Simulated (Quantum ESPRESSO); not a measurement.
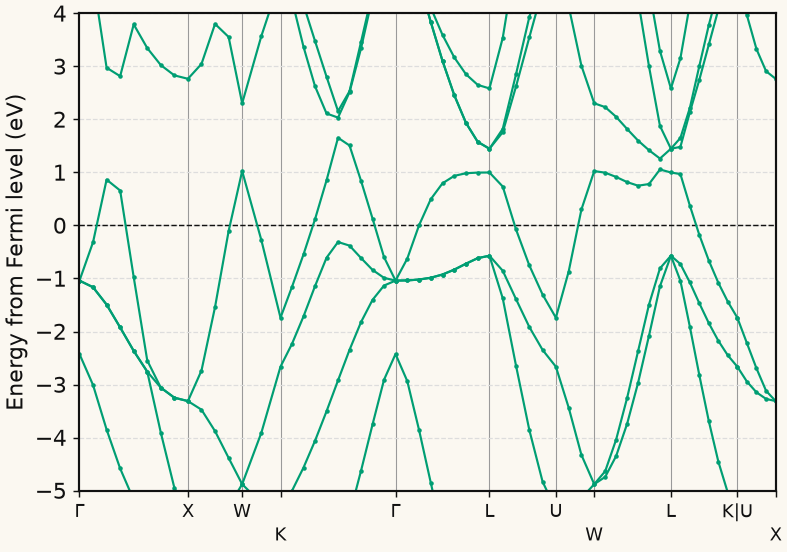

Band structure. Energies are counted from the Fermi level. The path has few k points, so lines between them are rough.

### Which Bravais lattice do the labels of the path belong to?

A face-centred cubic lattice: the path Γ–X–W–K–Γ–L–U–W–L–K|U–X runs through the special points of its Brillouin zone.

Calculation on rocksalt SnAs, space group Fm-3m, 2 atoms in the primitive cell; cubic a = 5.681 Å.

Computed with Quantum ESPRESSO 7.5: PBE, PseudoDojo 0.4.1 SR PBE standard, no spin polarisation, no spin-orbit coupling, 8×8×8 k mesh, 1143 eV cutoff, Fermi-Dirac smearing of 0.05 eV.

### Does this material conduct, going by its bands?

A metal: bands cross the Fermi level along this path.

### Which levels at L lie nearest to the Fermi level?

At L the nearest levels lie 0.57 eV below and 1.00 eV above the Fermi level.

Spin-orbit coupling is left out, which matters for Sn and As. The cell is at 5 GPa in this functional. Bands are joined in order of energy, so crossings between the computed points show as kinks or gaps.

Timing: the PBE band structure behind this (2 atoms in its input) needed 70 s on one thread of AMD EPYC 9B14 (Zen 4). The host was shared, so the time is rough.
